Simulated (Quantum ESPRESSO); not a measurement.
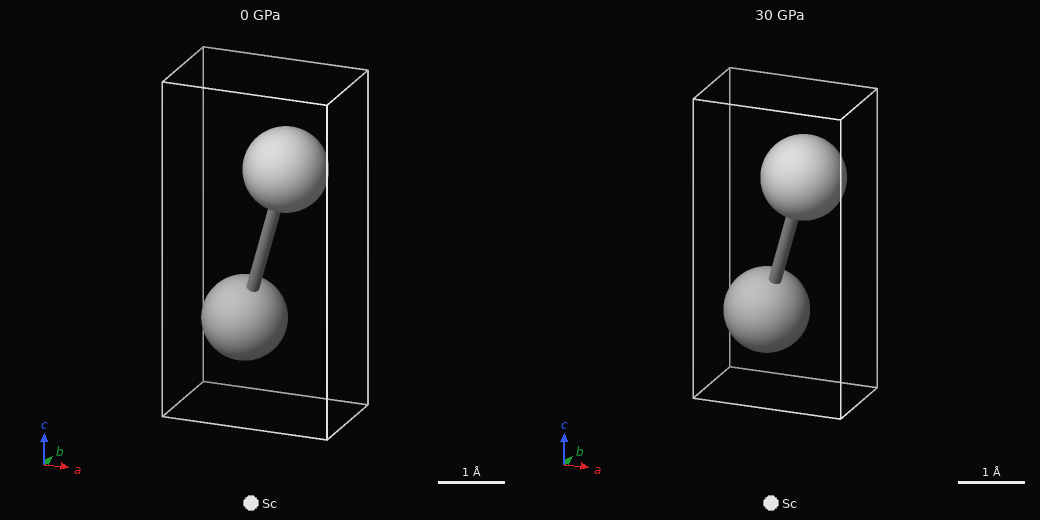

Sc, hexagonal close-packed (Mg type), space group P6₃/mmc (No. 194), relaxed (cell and atoms) under a series of hydrostatic pressures; the conventional cell is drawn at the lowest and the highest, to one scale (sticks follow a distance rule). The start was a structure as deposited in the Crystallography Open Database.

Alike in all runs: Quantum ESPRESSO 7.5; functional PBE; potentials SSSP 1.3 efficiency PBE; cutoff 939 eV; k mesh 9 × 9 × 5 on the run's cell of 2 atoms; occupations fermi-dirac, width 0.05 eV; no spin polarisation; no spin-orbit coupling.

| pressure (GPa) | volume (Å³/atom) | a (Å) | c (Å) |
| --- | --- | --- | --- |
| 0.0 | 24.690 | 3.319 | 5.176 |
| 2.0 | ? | ? | ? |
| 5.0 | 22.776 | 3.235 | 5.027 |
| 10.0 | 21.349 | 3.168 | 4.911 |
| 20.0 | 19.261 | 3.063 | 4.741 |
| 30.0 | 17.690 | 2.972 | 4.626 |

**Fit a third-order Birch-Murnaghan equation to the rows given and use it to fill in the volume that is left out.**

The fit gives V0 = 24.68 Å³/atom, B0 = 56 GPa and B0′ = 3.1, which puts the volume at 2.0 GPa at 23.85 Å³/atom. The run gave volume 23.847 Å³/atom; a 3.282 Å; c 5.112 Å.

**Which axis yields most up to 30 GPa?**

The axes shrink nearly alike: a −10.5 %, c −10.6 %, against −28.4 % in volume.

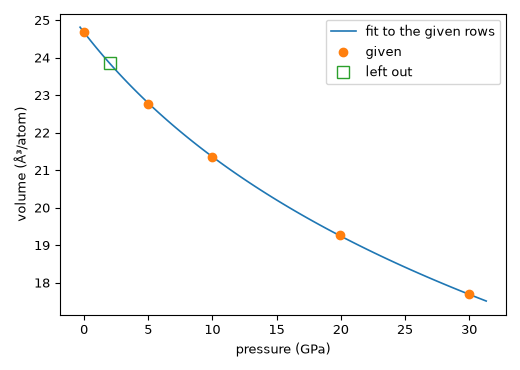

Volume against pressure, with the fit. The structure was kept in its own symmetry, so a change to another phase within this range wouldn't be seen.

Time and hardware: 6 timed runs behind this (PBE cell relaxation; inputs of 2 atoms) needed 2.8 to 3.4 min of wall time each (median 3.2 min), on one thread of Arm Neoverse V2. Launch command: `OMP_NUM_THREADS=1 pw.x -in pw.in > pw.out`. The hosts were shared with other jobs.
